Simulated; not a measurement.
Cell and atoms:

```cif
data_structure
_symmetry_space_group_name_H-M 'C m m m'
_symmetry_Int_Tables_number 65
_cell_length_a 3.6813
_cell_length_b 4.3734
_cell_length_c 3.8495
_cell_angle_alpha 90.000
_cell_angle_beta 90.000
_cell_angle_gamma 90.000
_cell_volume 61.98
loop_
_atom_site_label
_atom_site_type_symbol
_atom_site_symmetry_multiplicity
_atom_site_Wyckoff_symbol
_atom_site_fract_x
_atom_site_fract_y
_atom_site_fract_z
_atom_site_occupancy
Ti1 Ti 2 c 0.50000 0.00000 0.50000 1
Si1 Si 2 a 0.50000 0.50000 0.00000 1
```

Q: What would you see if this were drawn?

A: The compound is TiSi. The structure has Cmmm (No. 65) symmetry and a base-centred orthorhombic lattice. The cell comprises 2 formula units: 2 Ti, 2 Si. Each Ti is bonded to eight Si and four Ti in a distorted cuboctahedral arrangement (2.66 to 2.91 Å to Si, 2.86 Å to Ti). Each Si atom is coordinated by eight Ti in a distorted cubic arrangement at 2.66 to 2.91 Å. The bonds build a three-dimensional framework.

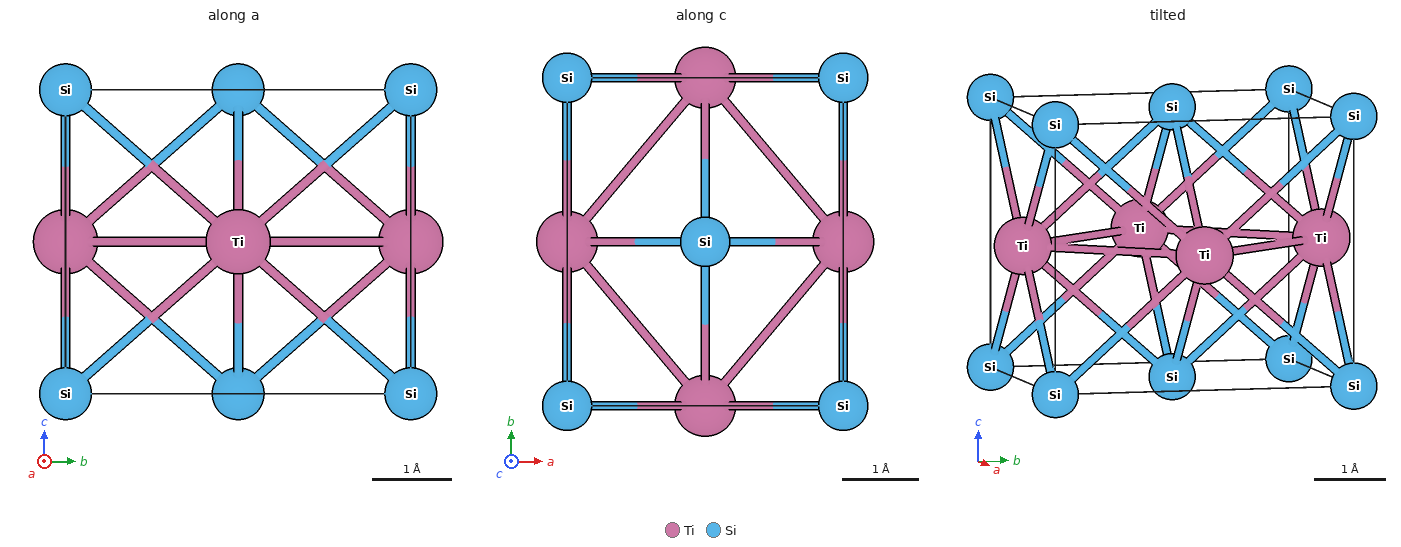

Crystal structure, ball-and-stick style, seen along the a axis, along the c axis and slightly off an axis. Thin lines show the conventional unit cell, with boundary atoms drawn in all their periodic places.

Provenance: a structure based on an entry of the Crystallography Open Database. It was relaxed at fixed volume with DFT PBE, scalar-relativistic, plane waves, PAW.

At this level of theory the cell isn't at rest (stretched, at -6 GPa), so its distances can differ from those at equilibrium, the more so the softer the solid.

Run time: the PBE fixed-volume relaxation behind this (8 atoms in its input) needed 28 s on 2 threads of AMD EPYC 9R45 (Zen 5), with a peak memory of 0.85 GiB. Command: `dft run input.yaml --threads 2 --pin off --max-ram 5120MiB --backend cpu --events-out ev --progress --plain --runs-dir out`. The host was shared, so the time is rough. The program was a development build.
